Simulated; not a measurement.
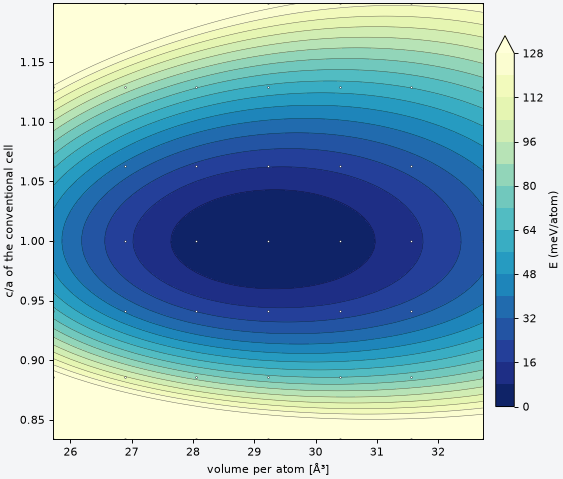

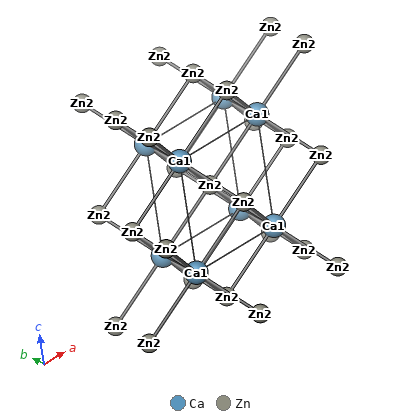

Energy landscape of CaZn (Fm-3m, No. 225; 2 atoms in the cell). 
- The energy is mapped over volume and the cell's shape.
- First axis: volume per atom. Second axis: c/a of the conventional cell.
- Nothing is relaxed (symmetry fixes all fractional coordinates).
- The scan uses a 7 × 7 grid.
- Points are written as (first, second).
- Energies are in meV/atom, from the lowest grid point.
- The calculation used DFT PBE, scalar-relativistic, plane waves, PAW. Settings: cutoff 520 eV, k-mesh 14×14×14, gaussian smearing 0.15 eV, no spin polarisation.

Drawn: filled contours, dots at the grid points, one colour for all values above the top of the scale. Between grid points the surface is interpolated. The second picture is the structure at the lowest point

What does the map say about the system?

The lowest grid point is at (29.22 Å³, 1.000). It is the only kind of minimum in the scanned range. The highest grid point, (25.72 Å³, 0.834), lies 259 meV/atom above the lowest. Round the minimum the two coordinates are nearly uncoupled.

The input of one point:

```yaml
crystal:
  lattice:
    - [0.0, 3.0801828015, 3.0801828015]
    - [3.0801828015, 0.0, 3.0801828015]
    - [3.0801828015, 3.0801828015, 0.0]
  atoms:
    - { symbol: Ca, position: [0.0, 0.0, 0.0] }
    - { symbol: Zn, position: [0.5, 0.5, 0.5] }
basis:
  ecutwfc: 520.0
kpoints:
  mp_grid: { grid: [14, 14, 14] }
hamiltonian:
  xc: pbe
scf:
  occupations: { method: gaussian, width: 0.15 }
output:
  forces: true
  stress: true
  eigenvalues: true
```

Each point was launched as `dft run input.yaml --threads 1 --pin off --max-ram 2048MiB --backend cpu --events-out ev --progress --plain --runs-dir out`. Time for the 49 points that were run: 10 min on 1 thread of Arm Neoverse V2, with other jobs on the host.
